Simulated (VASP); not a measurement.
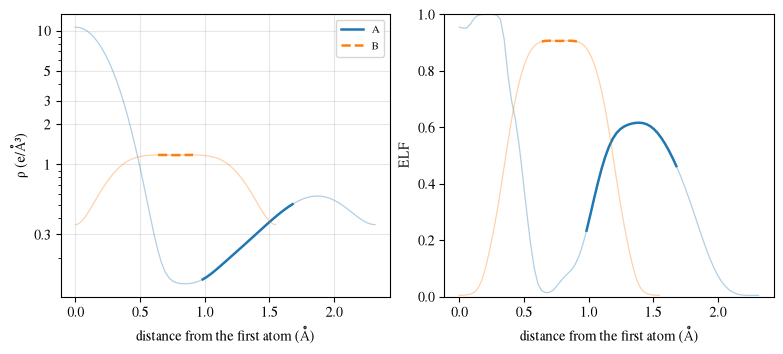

Figure 1: LiB. Valence charge density (pseudo) and ELF along straight lines between neighbouring atoms. Thin, pale parts lie inside the atomic spheres.

Space group P6₃/mmc; a cell that goes back to a database of computed crystals (as listed there, or changed since), not necessarily the ambient phase; computed pressure about −3 GPa in this cell.

Computed with Kohn-Sham DFT of a periodic cell, LDA, VASP PAW LDA potentials, recommended in VASP 6.6.1.

The density is the valence pseudo-density of a PAW calculation; it isn't the true density close to the nuclei.

```xyz
4
Lattice="4.0097 0.0000 0.0000 -2.0049 3.4725 0.0000 0.0000 0.0000 3.0954" Properties=species:S:1:pos:R:3 pbc="T T T"
Li    0.0000    2.3150    0.7738
Li    2.0049    1.1575    2.3215
B     0.0000    0.0000    0.7738
B     0.0000    0.0000    2.3215
```

**Which curve belongs to which contact (B–B and Li–B)? The first atom named is at distance zero.**

Curve A: Li–B (2.31 Å): the density is about 0.19 e/Å³ at the midpoint; the ELF peaks at about 0.60 in the valence shell of B, 0.9 Å from its nucleus, and is about 0.55 at the midpoint. Curve B: B–B (1.55 Å): ρ is about 1.2 e/Å³ halfway; the ELF peaks at about 0.90 between the atoms.

Run time: the LDA single point behind this (4 atoms in its input) needed 26 s (wall time) on one MPI rank of Intel Xeon Platinum 8259CL (Skylake/Cascade Lake). Launch command: `mpirun -np 1 vasp_std > vasp.out`. The host was shared with other jobs, which can slow a run.
